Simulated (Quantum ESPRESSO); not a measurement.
**Energy of I along an even scaling of the cell**

System: I (4 atoms in the cell).
Method: Kohn-Sham DFT of a periodic cell, PBEsol, GBRV 1.5 PBEsol, no spin polarisation (Quantum ESPRESSO 7.5).

The 7 runs differ only in the geometry, by an even scaling of the cell at fixed fractional positions. The structure derives from an entry of the Crystallography Open Database.

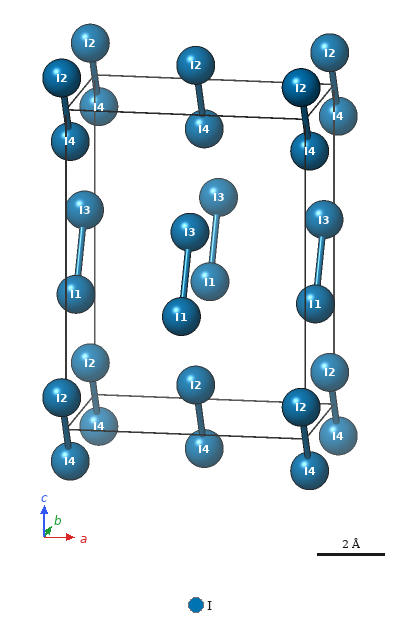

Figure 1. The structure of run 4 (ball-and-stick view of the cell 2 times as large as that of the calculation, set on its symmetry axes, seen slightly off an axis; atoms are numbered from 1 in the order of the input). An atom can appear more than once, as a periodic image.

## The input of run 4
```
&CONTROL
  calculation = 'scf'
  prefix = 'pwscf'
  outdir = './tmp'
  pseudo_dir = './pseudo'
  tprnfor = .true.
  tstress = .true.
  disk_io = 'low'
/
&SYSTEM
  ibrav = 0
  celldm(1) = 8
  nat = 4
  ntyp = 1
  ecutwfc = 45
  ecutrho = 360
  nbnd = 21
  occupations = 'smearing'
  smearing = 'fd'
  degauss = 0.00367493
/
&ELECTRONS
  conv_thr = 8d-10
  electron_maxstep = 120
  mixing_beta = 0.5
/
ATOMIC_SPECIES
I    126.9045 i_pbesol_v1.uspp.F.UPF
CELL_PARAMETERS alat
  0.8586525754286  -0.5657414828752   0.0000000000000
  0.8586525754286   0.5657414828752   0.0000000000000
  0.0000000000000   0.0000000000000   2.3133649272444
ATOMIC_POSITIONS crystal
I      0.6493000000    0.3507000000    0.3844000000
I      0.1493000000    0.8507000000    0.1156000000
I      0.3507000000    0.6493000000    0.6156000000
I      0.8507000000    0.1493000000    0.8844000000
K_POINTS automatic
7 7 3 0 0 0
```

## File pp_density.in of run 4
```
&INPUTPP
  prefix = 'pwscf'
  outdir = './tmp'
  filplot = 'density.dat'
  plot_num = 0
/
&PLOT
  nfile = 1
  filepp(1) = 'density.dat'
  iflag = 3
  output_format = 6
  fileout = 'density.cube'
/
```

## File pp_potential.in of run 4
```
&INPUTPP
  prefix = 'pwscf'
  outdir = './tmp'
  filplot = 'potential.dat'
  plot_num = 11
/
&PLOT
  nfile = 1
  filepp(1) = 'potential.dat'
  iflag = 3
  output_format = 6
  fileout = 'potential.cube'
/
```

Command:
```bash
OMP_NUM_THREADS=1 mpirun -n 2 pw.x -nk 2 -in pw.in > pw.out
OMP_NUM_THREADS=1 mpirun -n 1 pp.x -in pp_density.in > pp_density.out
OMP_NUM_THREADS=1 mpirun -n 1 pp.x -in pp_potential.in > pp_potential.out
```

Lattice vectors (Å) and fractional positions of run 4:
```
   3.635035   -2.395020    0.000000
   3.635035    2.395020    0.000000
   0.000000    0.000000    9.793440
I   0.649300  0.350700  0.384400
I   0.149300  0.850700  0.115600
I   0.350700  0.649300  0.615600
I   0.850700  0.149300  0.884400
```

Run 2 has the same physical settings and fractional positions; its lattice vectors (Å) are:
```
   3.585907   -2.362651    0.000000
   3.585907    2.362651    0.000000
   0.000000    0.000000    9.661080
```

## Results, with one run withheld

| run | volume per atom (Å³) | free energy per atom, from the lowest run given (meV) | pressure (GPa) | gap on the mesh (eV) |
| --- | --- | --- | --- | --- |
| 1 | 40.073 | 15.16 | 1.91 | 1.40 |
| 2 | 40.926 | ? | ? | ? |
| 3 | 41.778 | 1.91 | 0.63 | 1.32 |
| 4 | 42.631 | 0.00 | 0.10 | 1.28 |
| 5 | 43.483 | 0.76 | −0.37 | 1.24 |
| 6 | 44.336 | 3.88 | −0.79 | 1.20 |
| 7 | 45.189 | 9.08 | −1.16 | 1.16 |

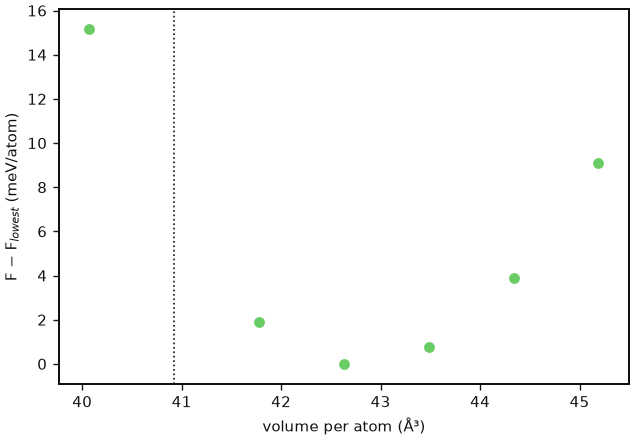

Figure 2. Free energy per atom of the runs given; the dotted line marks run 2.

What should run 2 give?

A cubic polynomial in V^(−2/3) (the Birch–Murnaghan form), fitted to the 6 runs given, misses them by under 0.01 meV per atom. With x = V^(−2/3) − 0.08165 Å⁻², it reads F = −0.042114 − 175.1 x + 1.1009e+06 x² + 7.9599e+06 x³ (meV per atom). At run 2 it gives 6.83 meV per atom, and the run itself gives 6.83. The slope of the fit gives a pressure −dF/dV of 1.23 GPa there, and the run prints 1.23 GPa. The fit has its minimum at 42.799 Å³ per atom, where V d²F/dV² gives 24.5 GPa. Cell shape and fractional positions are held, so this is the stiffness under even scaling; the relaxed bulk modulus wasn't computed and can be far lower in a crystal of layers, chains or molecules like this one. The gap on the mesh goes, without turning, from 1.40 eV in run 1 to 1.16 eV in run 7; run 2 has 1.37 eV. These are gaps of this functional on this mesh, which can miss the band edges; they aren't the measured gap.

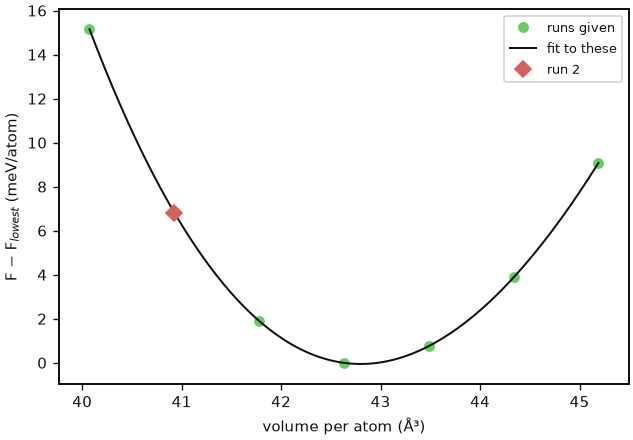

Figure 3. The fit and the withheld run.

## Some lines of the output (run 2)
```
[...]
     unit-cell volume          =    1104.7165 (a.u.)^3
     number of k points=    32  Fermi-Dirac smearing, width (Ry)=  0.0037
     total energy              =    -260.49469235 Ry
     total energy              =    -260.49622591 Ry
     total energy              =    -260.49699246 Ry
     total energy              =    -260.49710006 Ry
     total energy              =    -260.49710296 Ry
     total energy              =    -260.49710312 Ry
     total energy              =    -260.49710314 Ry
     the Fermi energy is     3.9017 ev
!    total energy              =    -260.49710314 Ry
     The total energy is F=E-TS. E is the sum of the following terms:
     Computing stress (Cartesian axis) and pressure
          total   stress  (Ry/bohr**3)                   (kbar)     P=       12.32
```

Cost: 7 timed runs behind this (PBEsol single point; inputs of 4 atoms) needed 41 to 52 s of wall time each (median 43 s), on 2 MPI ranks of Arm Neoverse V1 or Intel Xeon Platinum 8259CL (Skylake/Cascade Lake). The hosts were shared, so the times are rough.
